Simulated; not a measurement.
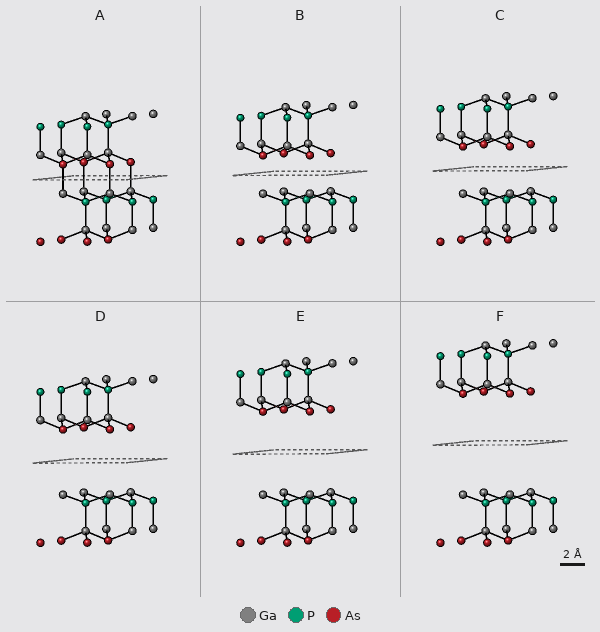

A scan of crystalline Ga$_{2}$AsP (R3m) along one coordinate. The picture is a ball-and-stick view of the layers on both sides of the dashed plane, seen from the side, nearly along that plane.

All numbers below come from an electronic-structure code, DFT PBEsol, scalar-relativistic, plane waves, PAW. (plane-wave cutoff 420 eV; k-point mesh 8 × 8 × 2; occupations gaussian; smearing width 0.05 eV; no spin polarisation). Energies (free energies at the smearing named) are counted from the cell as listed in its source, which wasn't relaxed.

**What is being scanned?**

The crystal is pulled apart rigidly along the normal of the (0 0 −1) plane of the conventional cell, at a cut between a plane of Ga below and one of As above, 2.45 Å apart. In the frames the opening is 0.00 Å (A), 0.75 Å (B), 1.50 Å (C), 3.00 Å (D), 4.50 Å (E), 6.00 Å (F). One cut stands in each cell, which starts 19.3 Å high; nothing is relaxed, and the dashed outline marks the cut. Their energies are 0.000 J/m², 1.021 J/m², 2.028 J/m², 2.709 J/m², 2.786 J/m², 2.802 J/m².

Time and hardware: 12 of the runs behind this (PBEsol single point; inputs of 12 atoms) took 25 to 59 s of wall time each (median 28 s), on 2 threads of Arm Neoverse V1. The hosts were shared, so the times are rough. The program was a development build.
